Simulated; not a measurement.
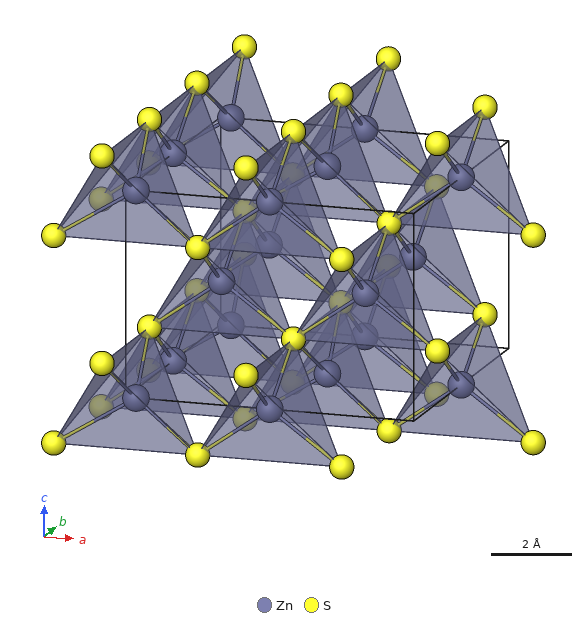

Fig. 1: The input geometry (polyhedral view of the cell 2 times as large as that of the calculation, set on its symmetry axes, seen slightly off an axis; polyhedra are completed across the faces of the cell). An atom can appear more than once, as a periodic image.

# Run report: ZnS, single-point calculation

ZnS (8 atoms in the cell), computed with DFT r2SCAN, scalar-relativistic, plane waves, PAW, no spin polarisation.

The structure derives from an entry of the Crystallography Open Database. It belongs to a series of runs on one base structure; here: atom 1 (Zn) moved -0.270 A towards its neighbour atom 2 (Zn) at 3.811 A. Figures and captions count atoms from 1; the log counts them from 0 in places.

### The input
```yaml
crystal:
  lattice:
    - [5.3890263884, 0.0, 0.0]
    - [0.0, -5.3890263884, 0.0]
    - [0.0, 0.0, -5.3890263884]
  atoms:
    - { symbol: Zn, position: [0.0354273327, 0.0354273327, 0.0] }
    - { symbol: Zn, position: [0.5, 0.5, 0.0] }
    - { symbol: Zn, position: [0.5, 0.0, 0.5] }
    - { symbol: Zn, position: [0.0, 0.5, 0.5] }
    - { symbol: S, position: [0.75, 0.75, 0.75] }
    - { symbol: S, position: [0.25, 0.25, 0.75] }
    - { symbol: S, position: [0.25, 0.75, 0.25] }
    - { symbol: S, position: [0.75, 0.25, 0.25] }
basis:
  ecutwfc: 500
kpoints:
  mp_grid: { grid: [4, 4, 4] }
hamiltonian:
  xc: r2scan
scf:
  occupations: { method: gaussian, width: 0.05 }
output:
  forces: true
  stress: true
  eigenvalues: true
  write_density: true
  write_potential: true
  elf: true
  volumetric_format: npy
```

Hardware: 1 thread of Intel Xeon @ 2.70GHz, 189 GiB of memory available, shared host.

Run as:
```bash
dft run input.yaml --threads 1 --pin off --max-ram 2560MiB --backend cpu --events-out ev --progress --plain --runs-dir out
```

### Log
```
Engine: dft, x86_64-unknown-linux-gnu
Pseudopotentials: kind: paw
Pseudopotential: Zn, paw, valence charge 12, recommended cutoff 500 eV (meta_gga), Zn.paw
Pseudopotential: S, paw, valence charge 6, recommended cutoff 500 eV (meta_gga), S.paw
Functional definition: r2SCAN
  parameter k0 = 0.174
  parameter k1 = 0.065
  parameter a1 = 4.9479
  exchange = r2scan_x(k0 = k0, k1 = k1, a1 = a1)
  correlation = r2scan_c
Crystal: 8 atoms, lattice volume = 156.506 Å³
Basis set: ecut = 500 eV, 3911 PW (Γ), exchange–correlation on 160×160×160 points (64 copies of the dense FFT grid, shifted against one another)
Bands: 44, of which v1, the nominal top of the filled ones, is band 36 counted from 1 (35 counted from 0)
Symmetry: 2 space group operations
Space group: Cm (ITA 8), of the structure as read, at distance tolerance 5.4e-5 Å
k-points: 24 of 64 (time reversal used)
Non-local potential: Zn, projectors of the file, l = 0: 2, l = 1: 2, l = 2: 3, l = 3: 1
Non-local potential: S, projectors of the file, l = 0: 2, l = 1: 2, l = 2: 2
PAW form: soft (Blöchl's): semilocal exchange-correlation on the pseudo side does not see the compensation charge
PAW frozen core: Zn, regenerated for the run's functional (the file was generated under x = pbe(κ = 0.804, μ = 0.2195149727645171), c = pbe(β = 0.06672455060314922))
PAW frozen core: S, regenerated for the run's functional (the file was generated under x = pbe(κ = 0.804, μ = 0.2195149727645171), c = pbe(β = 0.06672455060314922))
PAW one-centre angular grid: Zn, 590 points (default); XC on 261 of its mesh's 2673 points in the sphere
PAW one-centre angular grid: S, 302 points (default); XC on 160 Gauss nodes
Initial density: superposition of atomic densities (neutral atoms: chi_scale 0, normalization atom), corrected by the library's trained network
Initial wavefunctions: pseudopotential atomic-orbital guess
Functional: x = r2scan, c = r2scan; τ floored in thin density (d = 2e-4 eV/Å³)
SCF iter   1: F=—  HF=-16933.542626 eV  |F-HF|=—  |Δ(HF+E_count)|=         —  Δρ=1.54e-2  dr2=1.86e-1  dr2_τ=2.82e-2  ethr=1.77e-3  ⟨swp⟩=9.4  Hψ=5300  notcnv=0
preconditioner: auto → Resta (q_TF=auto, 2.397 Å⁻¹)  ε∞=5.8  [insulator: Δε(μ)=2.582 eV  Ē_g=11.463 eV  σ=0.050 eV  W_gap=1.00  n_scr=32 (ndim 8)  ℏωp=25.2 eV  f_vac=0.025  D(μ)=0.00/eV (n_scr^D=0)  ε∞_Penn≈5.8]
SCF iter   2: F=—  HF=-16933.541604 eV  |F-HF|=—  |Δ(HF+E_count)|=   1.02e-3  Δρ=2.36e-3  dr2=5.25e-3  dr2_τ=1.07e-3  ethr=2.58e-4  ⟨swp⟩=2.8  Hψ=2207  notcnv=0  defer=73
SCF iter   3: F=—  HF=-16933.535044 eV  |F-HF|=—  |Δ(HF+E_count)|=   6.56e-3  Δρ=3.24e-3  dr2=7.67e-3  dr2_τ=5.92e-5  ethr=7.30e-6  ⟨swp⟩=2.0  Hψ=1870  notcnv=0  defer=73
SCF iter   4: F=—  HF=-16933.534389 eV  |F-HF|=—  |Δ(HF+E_count)|=   6.55e-4  Δρ=6.72e-4  dr2=3.95e-4  dr2_τ=1.52e-5  ethr=7.30e-6  ⟨swp⟩=2.1  Hψ=1707  notcnv=0  defer=73
SCF iter   5: F=—  HF=-16933.534440 eV  |F-HF|=—  |Δ(HF+E_count)|=   5.09e-5  Δρ=1.65e-4  dr2=3.68e-5  dr2_τ=9.32e-7  ethr=5.49e-7  ⟨swp⟩=2.2  Hψ=1875  notcnv=0  defer=73
SCF iter   6: F=—  HF=-16933.534455 eV  |F-HF|=—  |Δ(HF+E_count)|=   1.46e-5  Δρ=1.31e-4  dr2=1.69e-5  dr2_τ=1.76e-7  ethr=5.11e-8  ⟨swp⟩=2.0  Hψ=1751  notcnv=0  defer=73
SCF iter   7: F=—  HF=-16933.534444 eV  |F-HF|=—  |Δ(HF+E_count)|=   1.03e-5  Δρ=2.53e-5  dr2=9.37e-7  dr2_τ=6.44e-9  ethr=2.34e-8  ⟨swp⟩=2.0  Hψ=1751  notcnv=0  defer=73
SCF iter   8: F=—  HF=-16933.534445 eV  |F-HF|=—  |Δ(HF+E_count)|=   9.16e-7  Δρ=9.83e-6  dr2=1.25e-7  dr2_τ=2.12e-9  ethr=1.30e-9  ⟨swp⟩=2.0  Hψ=1827  notcnv=0  defer=73
SCF iter   9: F=-16933.534445 eV  HF=-16933.534445 eV  |F-HF|=7.31e-10  |Δ(HF+E_count)|=   3.23e-8  Δρ=2.90e-6  dr2=1.05e-8  dr2_τ=2.50e-10  ethr=1.39e-10  ⟨swp⟩=13.0  Hψ=7644  notcnv=0
SCF 1 converged in 9 iterations: F = -16933.534445 eV  dr2 = 1.05e-8
  greatest PAW one-centre occupation: 0.984 electrons in one spin orbital (limit 2), on the Zn atom at site 0 (counted from 0), in its partial waves of l = 2
```

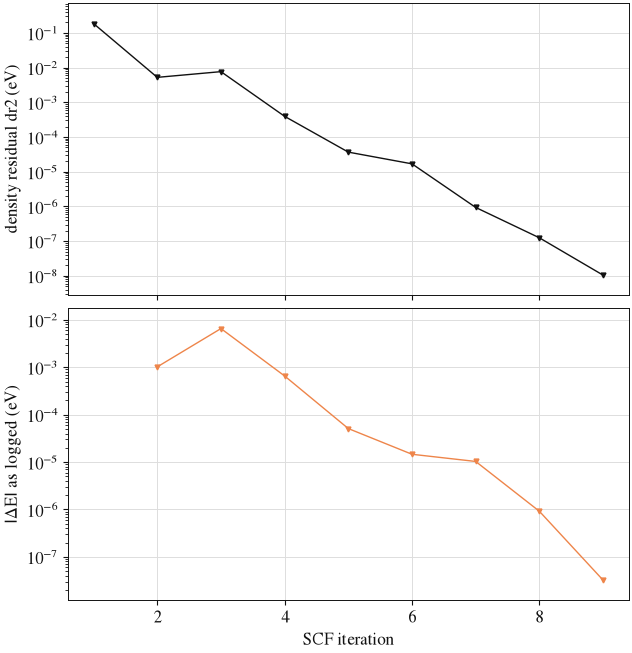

Fig. 2: Convergence of the self-consistent field: density residual dr2 and size of the energy change against the SCF iteration. The residual falls almost steadily, with no more than small rises.

```
SCF converged after 9 iterations
Free energy (F): -16933.534445 eV
Harris-Foulkes:  -16933.534445 eV  (|F-HF|=7.31e-10)
Internal energy: -16933.534445 eV  (E = F + TS)
E sigma→0 (E₀):  -16933.534445 eV
Fermi energy:    6.980301 eV
--- Per-component energies (eV) ---
  E_band       = -6.381812
  E_kinetic    = 950.821194
  E_local      = -8182.428801  (includes V_loc(G=0)·N_el)
  E_nonlocal   = 2585.957417
  E_hartree    = 3433.086795
  E_xc         = -863.521103
  E_vxc        = -593.436922  (∫ρ·V_xc dr)
  E_paw        = -9838.982431  (= ΣΔE_a)
  E_vpaw       = -1662.852421  (= ΣTr[D̂ρ^β])
  E_aug_tail   = -0.000252  (compensation charges beyond the density's cutoff)
  E_vtau       = 29.380519  (kinetic-family band-sum trace: ∫τ·v_τ [+ j·A + Jᵃ·Aᵃ] dr)
  E_ewald      = -5017.297722
  E_core_change = -1.169542  (= ΣΔE_core)
  E_smearing   = -0.000000  (= −TS)
  E_closure    = -0.000000  (closes the sum)
  Σ components = -16933.534445   (vs F -16933.534445, Δ=0.00e0)
--- Forces (eV/Å), atoms counted from 1 ---
  atom   1  Zn    -1.47136760     1.47136760    -0.89804251
  atom   2  Zn     0.23619225    -0.23619225     0.01328425
  atom   3  Zn     0.23262107     0.27709391    -0.00722346
  atom   4  Zn    -0.27709391    -0.23262107    -0.00722346
  atom   5  S      0.28866166    -0.28866166    -0.24275297
  atom   6  S      0.92334366    -0.92334366     1.03716587
  atom   7  S     -0.02274593    -0.09037772     0.05239881
  atom   8  S      0.09037772     0.02274593     0.05239881
  max |Σ_I F_I| component: 1.11e-5 eV/Å
--- Stress (GPa, compression-positive) ---
        0.522027      -0.825755       1.291238
       -0.825755       0.522027      -1.291238
        1.291238      -1.291238       1.055239
  P = ⅓ Tr σ = 0.6998 GPa (6.998 kbar)
--- Band table (eV; the first three rows and the last of 24) ---
  k-point 0: bands = ["-8.2175", "-7.1143", "-6.8207", "-6.5495", "-1.1728", "-1.0434", "-1.0309", "-0.9395", "-0.9210", "-0.8577", "-0.6438", "-0.6124", "-0.5874", "-0.5502", "-0.5370", "-0.5367", "-0.4300", "-0.4215", "-0.3230", "-0.3183", "-0.2897", "-0.2044", "-0.1781", "-0.1461", "0.9296", "0.9443", "1.0338", "3.1482", "3.2018", "3.3062", "3.3222", "3.4017", "3.4858", "5.5629", "5.6378", "5.6791", "8.2815", "8.9857", "9.3167", "9.6218", "10.0381", "10.0696", "10.1101", "12.5061"]
  k-point 1: bands = ["-8.0683", "-7.2415", "-6.8175", "-6.6283", "-1.1522", "-0.9982", "-0.9883", "-0.9526", "-0.8684", "-0.8281", "-0.6758", "-0.6606", "-0.6057", "-0.5975", "-0.5498", "-0.5201", "-0.4533", "-0.4162", "-0.3696", "-0.3326", "-0.3275", "-0.3105", "-0.0866", "-0.0777", "0.9401", "1.0181", "1.6302", "2.9413", "2.9564", "3.0598", "3.1034", "3.6113", "3.6635", "4.6085", "5.2112", "5.2228", "9.3655", "9.5652", "10.2160", "10.2298", "10.4415", "10.8748", "10.9325", "11.7800"]
  k-point 2: bands = ["-7.7842", "-7.5251", "-6.8144", "-6.6842", "-1.1476", "-0.9728", "-0.9328", "-0.9183", "-0.8053", "-0.7882", "-0.7368", "-0.7365", "-0.6347", "-0.6341", "-0.5310", "-0.4629", "-0.4560", "-0.4235", "-0.4142", "-0.4073", "-0.3684", "-0.3285", "0.0034", "0.0111", "0.9561", "1.0091", "2.5402", "2.6406", "2.7608", "2.8867", "3.0310", "3.2358", "4.3281", "4.3424", "4.3497", "4.4455", "10.3852", "10.5392", "10.6585", "10.6854", "11.6585", "11.7264", "12.2203", "12.2417"]
  k-point 23: bands = ["-7.6390", "-7.1476", "-7.1438", "-6.7823", "-1.0884", "-0.9330", "-0.9001", "-0.8124", "-0.7891", "-0.7848", "-0.7648", "-0.7575", "-0.4620", "-0.4573", "-0.3755", "-0.3535", "-0.3517", "-0.3383", "-0.3377", "-0.3368", "-0.2234", "-0.2087", "-0.1955", "-0.1598", "-0.0732", "0.1687", "0.1949", "0.4916", "4.3812", "4.5795", "4.6134", "4.6617", "4.8088", "4.8342", "4.8377", "5.0487", "9.3414", "9.4100", "9.4399", "9.5442", "12.5967", "12.6251", "12.9508", "12.9536"]
```

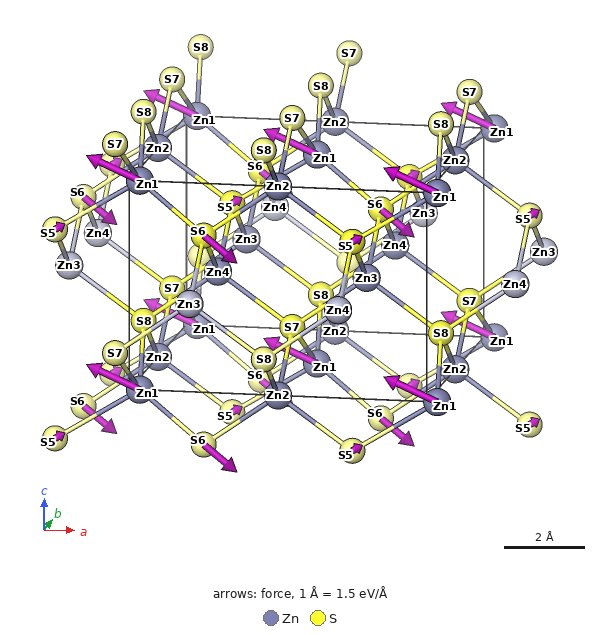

Fig. 3: Forces on the atoms as pink arrows (ball-and-stick view of the cell 2 times as large as that of the calculation, set on its symmetry axes, seen slightly off an axis; neighbours outside the cell are drawn fainter; atoms are numbered from 1 in the order of the input); the smallest are left out. The largest act on Zn1 (2.27 eV/Å); S6 (1.67 eV/Å). The geometry is not a stationary point of this energy.

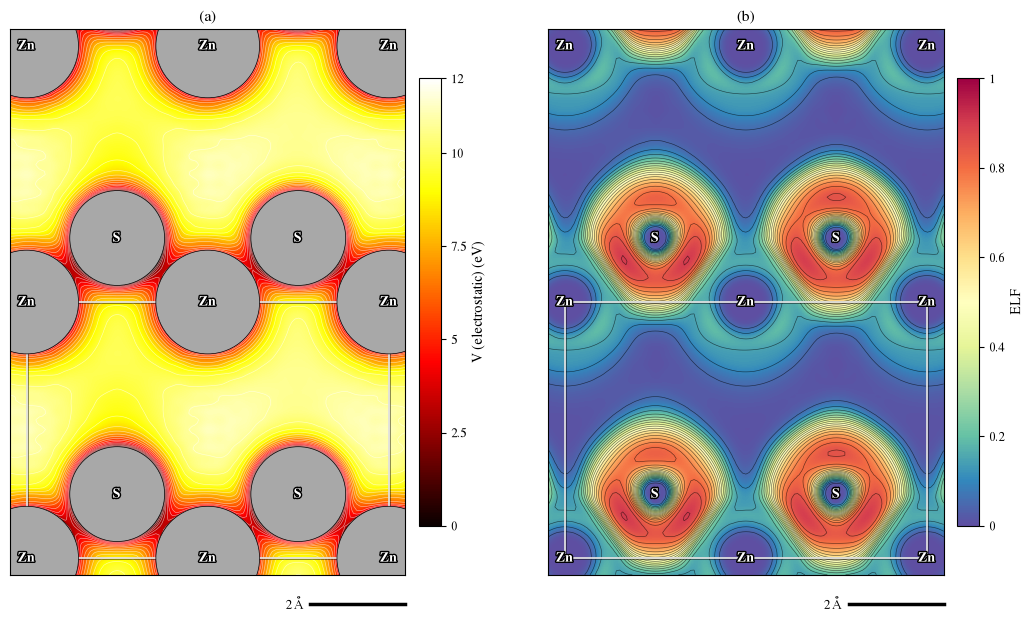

Fig. 4: (a) electrostatic potential (local pseudopotential plus Hartree) felt by an electron; (b) ELF on the (100) plane of the conventional cell. Grey discs, where drawn, cover atomic cores. The section cuts through Zn and S sites. Zn–S (2.33 Å): the ELF is about 0.60 at the midpoint. Outside the cores the potential energy rises away from the atoms and is highest about 2.3 Å from the nearest atoms; outside the discs it spans about 11 eV, and its zero is arbitrary. The fields are those of the smooth PAW valence density.

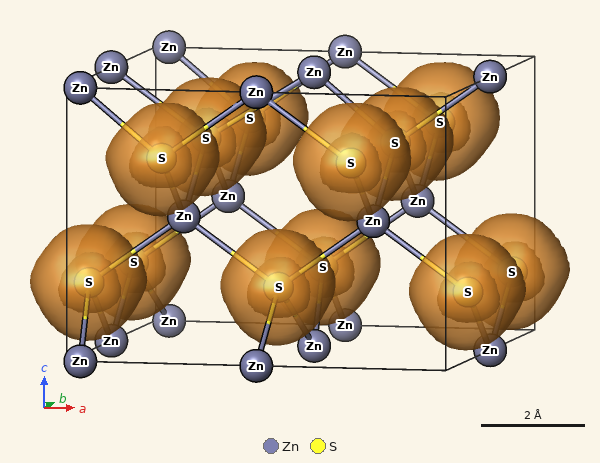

Fig. 5: Isosurface of the electron localisation function at 0.75 (orange), seen slightly off an axis. Core shells and regions of very low density are left out. Sticks mark near contacts. The outline is the cell set on symmetry axes. Values along some short contacts: Zn–S (2.12 Å): the ELF is about 0.60 at the midpoint. Zn–S (2.33 Å): the ELF is about 0.60 at the midpoint.

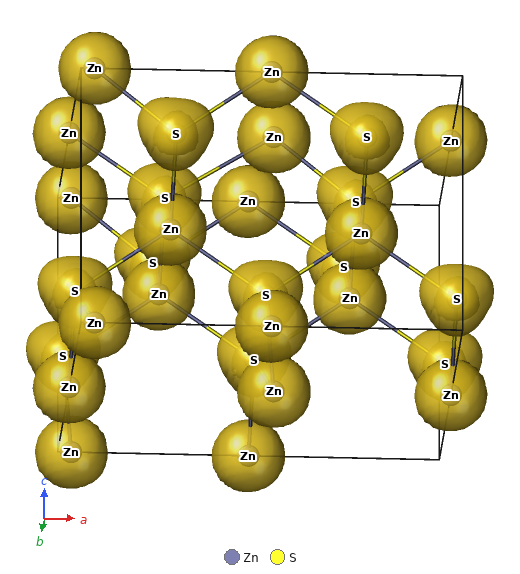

Fig. 6: Isosurface of the valence electron density at 1 e/Å³ (yellow), seen at an oblique angle. Sticks mark near contacts. The outline is the cell set on symmetry axes. At this value the density breaks into separate islands; it holds about 55 % of the electrons treated as valence. It is pinched off along the Zn–S (2.12 Å) and Zn–S (2.33 Å) contacts. On the grid the lowest density along these lines, outside the cores, is 0.72 e/Å³ (Zn–S, 2.12 Å) and 0.48 e/Å³ (Zn–S, 2.33 Å).

### Summary

| quantity | value |
| --- | --- |
| outcome | converged |
| space group (tolerance 0.01 Å) | Cm (8) |
| electrons treated | 72 |
| free energy | −16933.5344 eV |
| Fermi energy | 6.980 eV |
| gap on the k-point mesh | 2.60 eV |
| pressure | 0.70 GPa |
| largest force (length of the vector) | 2.266 eV/Å |
| wall time | 35 s |
| peak memory | 0.68 GiB |
